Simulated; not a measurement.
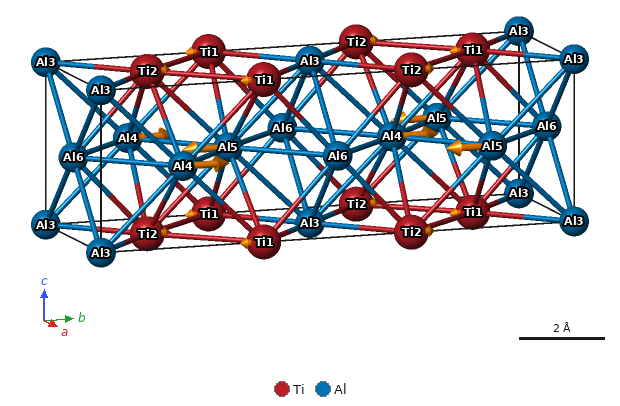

Normal modes of crystalline TiAl2, space group Cmmm (No. 65), at the zone centre. The optical levels lie at 223, 236, 240, 246, 247, 262, 287, 294, 312, 314, 320, 336, 345, 362 (×2) cm⁻¹. One mode is drawn. The orange arrows give the relative displacements of the atoms. The picture is a ball-and-stick view of the conventional cell (2 times the calculation's cell), seen slightly off an axis. Lengths and directions refer to the drawn axes.

All numbers below come from an electronic-structure code, DFT LDA, scalar-relativistic, plane waves, PAW. Settings: plane-wave cutoff 420 eV; k-point mesh 10 × 10 × 10; occupations fermi dirac; smearing width 0.15 eV; no spin polarisation.

The frequencies depend somewhat on the k-mesh and the smearing.

To which level does it belong?

Answer. The level at 314 cm⁻¹. This is the A_g mode, optical level 10 of 14, counted from below (close levels taken together), Raman-active by symmetry. The Al (2a) and Al (2c) atoms stay at rest; all motion is along b; atoms of one kind move against one another, with no net shift of any sublattice; the kinetic energy is shared as Al 87 %, Ti 13 %.

Run time: a run of the LDA phonon calculation behind this took 5.6 min on 2 threads of Intel Xeon Platinum 8259CL (Skylake/Cascade Lake), with a peak memory of 1.8 GiB. Launch command: `dft run input.yaml --threads 2 --pin off --max-ram 7168MiB --backend cpu --events-out ev --progress --plain --runs-dir out`. The host was shared, so the time is rough. The program was a development build.
